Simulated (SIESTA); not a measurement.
# A series of single points on TiB₂

System: TiB₂ (P6/mmm, 3 atoms in the cell).
Method: Kohn-Sham DFT of a periodic cell, PBEsol, PseudoDojo 0.4 standard, converted to PSML, no spin polarisation (SIESTA 5.4.2).

The 7 runs differ only in the geometry, by an even scaling of the cell at fixed fractional positions. The structure derives from an entry of the Crystallography Open Database.

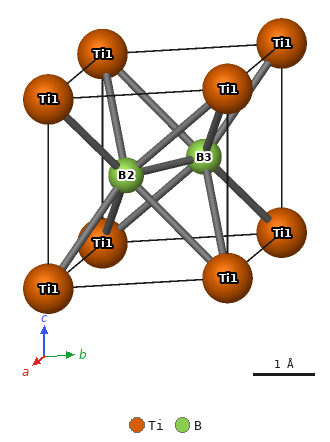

Figure 1. The structure of run 4 (ball-and-stick view of the cell of the calculation, seen slightly off an axis; atoms are numbered from 1 in the order of the input).

## Input of run 4
```
SystemName                      TiB2
SystemLabel                     TiB2
NumberOfSpecies                 2
NumberOfAtoms                   3
%block ChemicalSpeciesLabel
  1  22 Ti
  2   5 B
%endblock ChemicalSpeciesLabel

LatticeConstant                 1.0 Ang
%block LatticeVectors
     3.0292000000     0.0000000000     0.0000000000
    -1.5146000000     2.6233641531     0.0000000000
     0.0000000000     0.0000000000     3.2284000000
%endblock LatticeVectors
AtomicCoordinatesFormat         Fractional
%block AtomicCoordinatesAndAtomicSpecies
     0.0000000000     0.0000000000     0.0000000000  1  Ti
     0.6666666667     0.3333333333     0.5000000000  2  B
     0.3333333333     0.6666666667     0.5000000000  2  B
%endblock AtomicCoordinatesAndAtomicSpecies

%block kgrid.MonkhorstPack
   10   0   0  0.0
    0  10   0  0.0
    0   0   8  0.0
%endblock kgrid.MonkhorstPack
XC.Functional                   GGA
XC.Authors                      PBEsol
PAO.BasisSize                   DZP
PAO.EnergyShift                 0.003 Ry
Mesh.Cutoff                     800 Ry
OccupationFunction              FD
ElectronicTemperature           0.05 eV
MaxSCFIterations                120
SCF.MustConverge                false
SCF.Mixer.Method                Pulay
SCF.Mixer.Weight                0.25
SCF.Mixer.History               8
SCF.DM.Tolerance                5.0e-05
SCF.H.Tolerance                 1.0e-03 eV
WriteForces                     true
Charge.Mulliken                 end
BandLinesScale                  ReciprocalLatticeVectors
%block BandLines
    1    0.000000   0.000000   0.000000  \Gamma
   10    0.500000   0.000000   0.000000  M
    6    0.333333   0.333333   0.000000  K
   12    0.000000   0.000000   0.000000  \Gamma
    8    0.000000   0.000000   0.500000  A
   10    0.500000   0.000000   0.500000  L
    6    0.333333   0.333333   0.500000  H
   12    0.000000   0.000000   0.500000  A
    1    0.500000   0.000000   0.500000  L
    8    0.500000   0.000000   0.000000  M
    1    0.333333   0.333333   0.000000  K
    8    0.333333   0.333333   0.500000  H
%endblock BandLines
%block PAO.Basis
  Ti 5
  n=3 0 2
    3.151 0.000
  n=4 0 2
    8.703 0.000
  n=3 1 2
    3.568 0.000
  n=4 1 1
    8.703
  n=3 2 2
    6.267 0.000
%endblock PAO.Basis
```

Command:
```bash
siesta TiB2.fdf > TiB2.out 2>&1
```

Run 6 has the same physical settings and fractional positions; its lattice vectors (Å) are:
```
   3.069062    0.000000    0.000000
  -1.534531    2.657886    0.000000
   0.000000    0.000000    3.270884
```

## Results, with one run withheld

| run | volume per atom (Å³) | free energy per atom, from the lowest run given (meV) | pressure (GPa) |
| --- | --- | --- | --- |
| 1 | 8.039 | 19.50 | 15.10 |
| 2 | 8.210 | 6.79 | 8.82 |
| 3 | 8.381 | 0.46 | 3.13 |
| 4 | 8.552 | 0.00 | −2.14 |
| 5 | 8.723 | 4.90 | −6.96 |
| 6 | 8.894 | ? | ? |
| 7 | 9.065 | 28.83 | −15.23 |

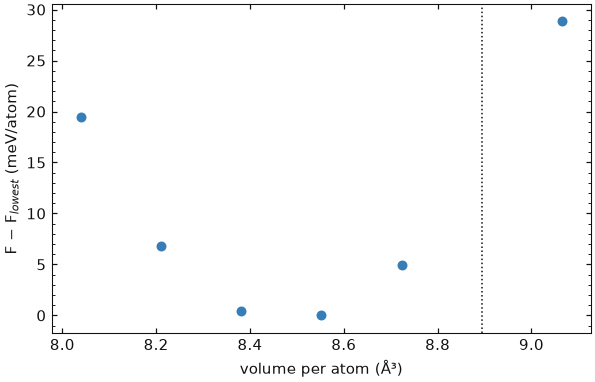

Figure 2. Free energy per atom of the runs given; the dotted line marks run 6.

What should run 6 give?

A cubic polynomial in V^(−2/3) (the Birch–Murnaghan form), fitted to the 6 runs given, misses them by at most 0.01 meV per atom. With x = V^(−2/3) − 0.24040 Å⁻², it reads F = −0.4749 − 40.553 x + 2.6528e+05 x² − 2.4227e+05 x³ (meV per atom). At run 6 it gives 14.64 meV per atom, and the run itself gives 14.65. The slope of the fit gives a pressure −dF/dV of −11.28 GPa there, and the run prints −11.23 GPa. The two needn't agree exactly: the fit is approximate, and the printed stress carries an error of its own. The fit has its minimum at 8.480 Å³ per atom, where V d²F/dV² gives 258 GPa. Cell shape and fractional positions are held, so this is the stiffness under even scaling; the relaxed bulk modulus wasn't computed.

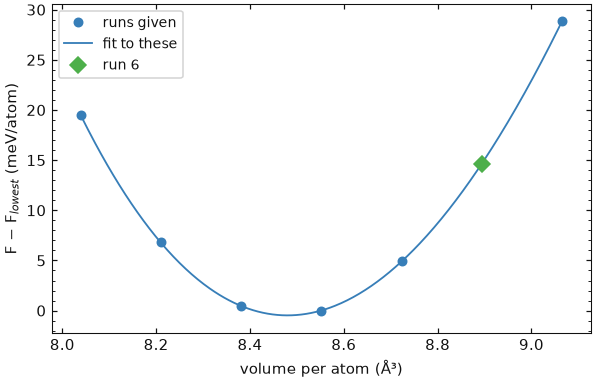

Figure 3. The fit and the withheld run.

## Some lines of the output (run 6)
```
[...]
outcell: Cell volume (Ang**3)        :     26.6813
stepf: Fermi-Dirac step function
siesta: Etot    =     -1771.291073
siesta: FreeEng =     -1771.296118
        iscf     Eharris(eV)        E_KS(eV)     FreeEng(eV)     dDmax    Ef(eV) dHmax(eV)
siesta: E_KS(eV) =            -1776.3002
siesta: E_KS - E_eggbox =     -1776.3002
siesta: Etot    =     -1776.300191
siesta: FreeEng =     -1776.306598
siesta:         Fermi =      -8.210817
siesta: Cell volume =         26.681314 Ang**3
    Orbital volume contribution        =           3.474685 eV
```

Notes: Points of doubt noted for this run: mulliken charges of long orbitals. With a small basis of atomic orbitals these values can differ much from converged plane-wave results.

Wall time of the runs with 3 atoms in the input: PBEsol single point (6 runs), 2.3 to 2.9 min each on one thread of Arm Neoverse V2; PBEsol band structure, 3.2 min on one thread of Arm Neoverse V1. This isn't a like-for-like benchmark. The hosts were shared with other jobs.
